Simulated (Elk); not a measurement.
## A series of single points on BaO

System: BaO (Fm-3m, 2 atoms in the cell).
Method: Kohn-Sham DFT of a periodic cell, LDA, APW+lo converged, no spin polarisation (Elk 11.2.3 (patched build)).

The 7 runs differ only in the geometry, by an even scaling of the cell at fixed fractional positions. The structure derives from an entry of the Crystallography Open Database.

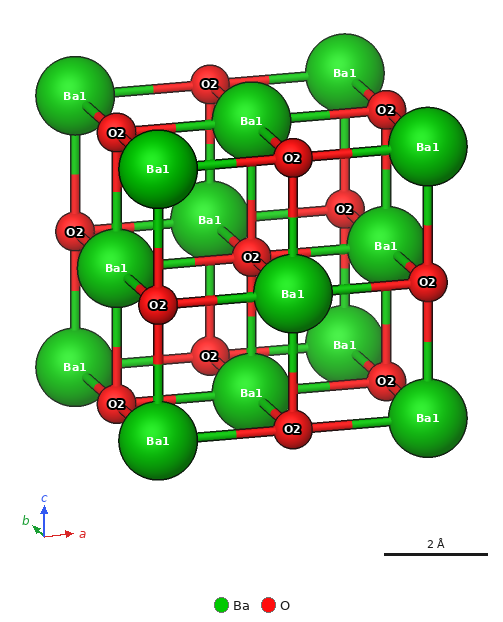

Figure 1. The structure of run 4 (ball-and-stick view of the cell 4 times as large as that of the calculation, set on its symmetry axes, seen slightly off an axis; atoms are numbered from 1 in the order of the input). An atom can appear more than once, as a periodic image.

### The input (elk.in) of run 4
```
tasks
  0

xctype
  3

rgkmax
  10.0

gmaxvr
  20.0

lmaxapw
  10

lmaxo
  8

nrmtscf
  1.5

nxlo
  2

lorbcnd
  .true.

nempty
  8

epspot
  1e-06

epsengy
  1e-05

maxscl
  120

stype
  3

swidth
  0.001837466

tforce
  .true.

sppath
  './'

avec
  0.00000000000 5.19674684272 5.19674684272
  5.19674684272 0.00000000000 5.19674684272
  5.19674684272 5.19674684272 0.00000000000

atoms
  2
  'Ba.in'
  1
  0.0000000000 0.0000000000 0.0000000000   0.000 0.000 0.000
  'O.in'
  1
  0.5000000000 0.5000000000 0.5000000000   0.000 0.000 0.000

ngridk
  8 8 8
```

### Species file Ba.in of run 4
```
 'Ba'                                       : spsymb
 'barium'                                   : spname
  -56.0000                                  : spzn
   250331.8071                              : spmass
  0.267261E-06    2.8000    58.1865    700    : rminsp, rmt, rmaxsp, nrmt
  18                                        : nstsp
   1   0   1   2.00000  T                   : nsp, lsp, ksp, occsp, spcore
   2   0   1   2.00000  T
   2   1   1   2.00000  T
   2   1   2   4.00000  T
   3   0   1   2.00000  T
   3   1   1   2.00000  T
   3   1   2   4.00000  T
   3   2   2   4.00000  T
   3   2   3   6.00000  T
   4   0   1   2.00000  T
   4   1   1   2.00000  T
   4   1   2   4.00000  T
   4   2   2   4.00000  F
   4   2   3   6.00000  F
   5   0   1   2.00000  F
   5   1   1   2.00000  F
   5   1   2   4.00000  F
   6   0   1   2.00000  F
   1                                        : apword
    0.1500   0  F                           : apwe0, apwdm, apwve
   0                                        : nlx
  7    : nlorb
   0   2                                    : lorbl, lorbord
    0.1500   0  F                           : lorbe0, lorbdm, lorbve
    0.1500   1  F
   1   2                                    : lorbl, lorbord
    0.1500   0  F                           : lorbe0, lorbdm, lorbve
    0.1500   1  F
   2   2                                    : lorbl, lorbord
    0.1500   0  F                           : lorbe0, lorbdm, lorbve
    0.1500   1  F
   2   2                                    : lorbl, lorbord
    0.1500   0  F                           : lorbe0, lorbdm, lorbve
   -3.2515   0  T
   0   2                                    : lorbl, lorbord
    0.1500   0  F                           : lorbe0, lorbdm, lorbve
   -1.2408   0  T
   1   2                                    : lorbl, lorbord
    0.1500   0  F                           : lorbe0, lorbdm, lorbve
   -0.6670   0  T
   3   2
    0.5000   0  F
    0.5000   1  F
```

### Species file O.in of run 4
```
 'O'                                        : spsymb
 'oxygen'                                   : spname
  -8.00000                                  : spzn
   29165.12205                              : spmass
  0.707107E-06    1.8000    30.4661    300    : rminsp, rmt, rmaxsp, nrmt
   4                                        : nstsp
   1   0   1   2.00000  T                   : nsp, lsp, ksp, occsp, spcore
   2   0   1   2.00000  F
   2   1   1   2.00000  F
   2   1   2   2.00000  F
   1                                        : apword
    0.1500   0  F                           : apwe0, apwdm, apwve
   0                                        : nlx
   3                                        : nlorb
   0   2                                    : lorbl, lorbord
    0.1500   0  F                           : lorbe0, lorbdm, lorbve
    0.1500   1  F
   1   2                                    : lorbl, lorbord
    0.1500   0  F                           : lorbe0, lorbdm, lorbve
    0.1500   1  F
   0   2                                    : lorbl, lorbord
    0.1500   0  F                           : lorbe0, lorbdm, lorbve
   -0.8727   0  T
```

Command:
```bash
OMP_NUM_THREADS=2 elk
```

Lattice vectors (Å) and fractional positions of run 4:
```
   0.000000    2.750000    2.750000
   2.750000    0.000000    2.750000
   2.750000    2.750000    0.000000
Ba  0.000000  0.000000  0.000000
O   0.500000  0.500000  0.500000
```

Run 2 differs from it as follows:
```diff
-  0.00000000000 5.19674684272 5.19674684272
-  5.19674684272 0.00000000000 5.19674684272
-  5.19674684272 5.19674684272 0.00000000000
+  0.00000000000 5.12651192437 5.12651192437
+  5.12651192437 0.00000000000 5.12651192437
+  5.12651192437 5.12651192437 0.00000000000
```

### Results, with one run withheld

```csv
run,volume per atom (Å³),"free energy per atom, from the lowest run given (meV)",gap on the mesh (eV)
1,19.549,2.17,1.57
2,19.965,?,?
3,20.381,0.00,1.75
4,20.797,5.43,1.83
5,21.213,14.72,1.90
6,21.629,27.28,1.96
7,22.045,42.87,2.02
```

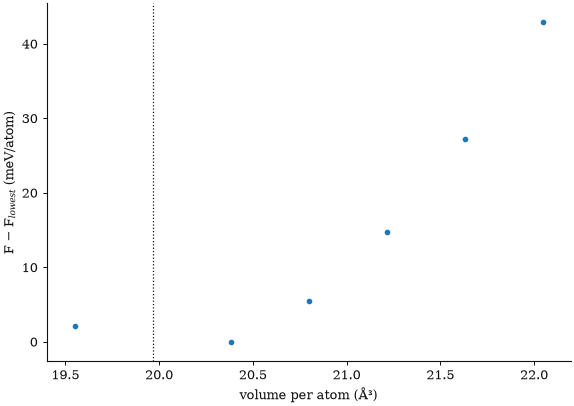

Figure 2. Free energy per atom of the runs given; the dotted line marks run 2.

Fit the runs given and predict run 2.

A cubic polynomial in V^(−2/3) (the Birch–Murnaghan form), fitted to the 6 runs given, misses them by at most 0.03 meV per atom. With x = V^(−2/3) − 0.13176 Å⁻², it reads F = 7.5871 − 4817 x + 6.4184e+05 x² + 1.1917e+06 x³ (meV per atom). At run 2 it gives −1.28 meV per atom, and the run itself gives −1.31. The fit has its minimum at 20.055 Å³ per atom, where V d²F/dV² gives 85.4 GPa: the bulk modulus at this level, since symmetry fixes the shape and the positions. The gap on the mesh goes, without turning, from 1.57 eV in run 1 to 2.02 eV in run 7; run 2 has 1.66 eV. These are gaps of this functional on this mesh, which can miss the band edges; they aren't the measured gap.

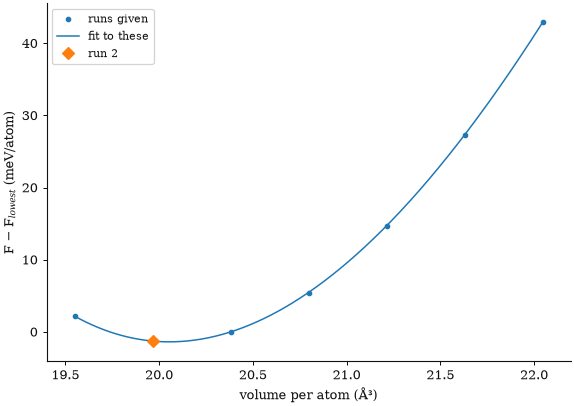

Figure 3. The fit and the withheld run.

### End of the output (run 2)
```
[...]



Charges :
 core                        :    38.00000000
 valence                     :    26.00000000
 interstitial                :    2.582386025
 muffin-tins (core leakage)
  species : 1 (Ba)
   atom 1                    :    53.81203411     (  0.4699171789E-05)
  species : 2 (O)
   atom 1                    :    7.605579867     ( -0.9497080113E-06)
 total in muffin-tins        :    61.41761397
 total calculated charge     :    63.99985800
 total charge                :    64.00000000
 error                       :   0.1419990274E-03

┌──────────────────────────────┐
│ Self-consistent loop stopped │
└──────────────────────────────┘

Wrote STATE.OUT

Forces :
 species :    1 (Ba)
  atom :    1
   Hellmann-Feynman          :     0.00000000   -0.00000000   -0.00000000
   IBS                       :    -0.00000000    0.00000000    0.00000000
   total force               :     0.00000000    0.00000000   -0.00000000
   total magnitude           :     0.00000000
 species :    2 (O)
  atom :    1
   Hellmann-Feynman          :     0.00000000    0.00000000    0.00000000
   IBS                       :    -0.00000000   -0.00000000    0.00000000
   total force               :    -0.00000000   -0.00000000    0.00000000
   total magnitude           :     0.00000000
```

Run times: 7 timed runs behind this (LDA equation of state; inputs of 2 atoms) needed 36 to 42 s of wall time each (median 38 s), on 2 threads of Arm Neoverse V2. The hosts were shared with other jobs, which can slow a run.
